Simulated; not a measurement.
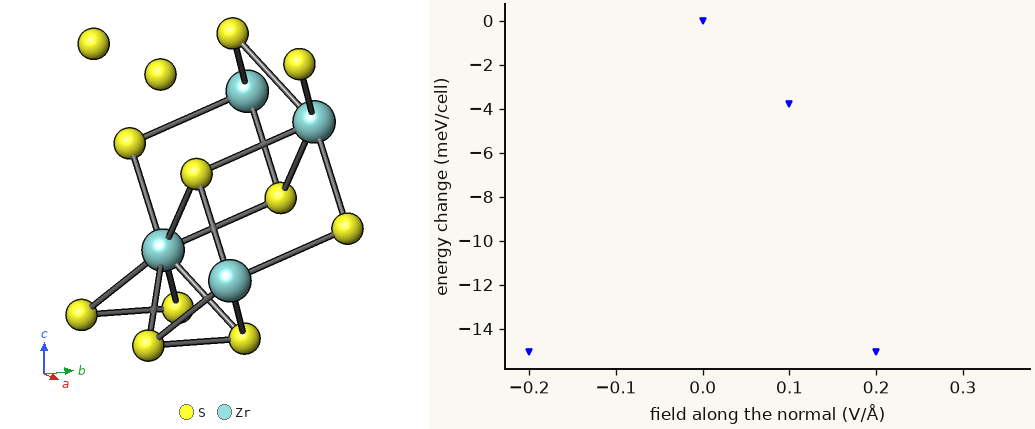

The picture above shows the energy change against field along the normal for ZrS₃ (a slab or sheet, periodic in two directions). The slab (repeated in the plane, vacuum cut away) is drawn beside the plot.

The given structure:
```
CELL_PARAMETERS angstrom
3.61038 0.00000 0.00000
0.00000 5.10083 0.00000
0.00000 0.00000 37.86288
ATOMIC_POSITIONS crystal
S 0.25000 0.63265 0.42206
S 0.25000 0.22357 0.42211
Zr 0.75000 0.42833 0.46352
S 0.75000 0.92834 0.48702
S 0.25000 0.42841 0.51298
Zr 0.25000 0.92842 0.53648
S 0.75000 0.13318 0.57789
S 0.75000 0.72410 0.57794
```

Calculation: a free-standing sheet in an external electric field along +c, atoms held, the sheet is isolated along c, plane waves with PAW datasets, Γ-centred k mesh. Level: PBE with D3(BJ), no spin polarisation.

- wave cutoff: 420 eV
- k mesh: 8×6×1
- occupations: Gaussian
- smearing width: 0.02 eV
- cell kind: slab
- boundary: isolated

The point at field along the normal 0.35 V/Å is left out of the plot. What does the calculation give there?

| field along the normal (V/Å) | energy change (meV/cell) |
| --- | --- |
| 0.35 | −46.18 |

Limits of the calculation: xc potential rough in thin density.

Time and hardware: 4 timed runs behind this (PBE+D3(BJ) single point; inputs of 8 atoms) took 2 to 2.1 min of wall time each, on 2 threads of Arm Neoverse N1. Launch command: `dft run input.yaml --threads 2 --pin off --max-ram 5120MiB --backend cpu --events-out ev --progress --plain --runs-dir out`. The hosts were shared, and the program was a development build.
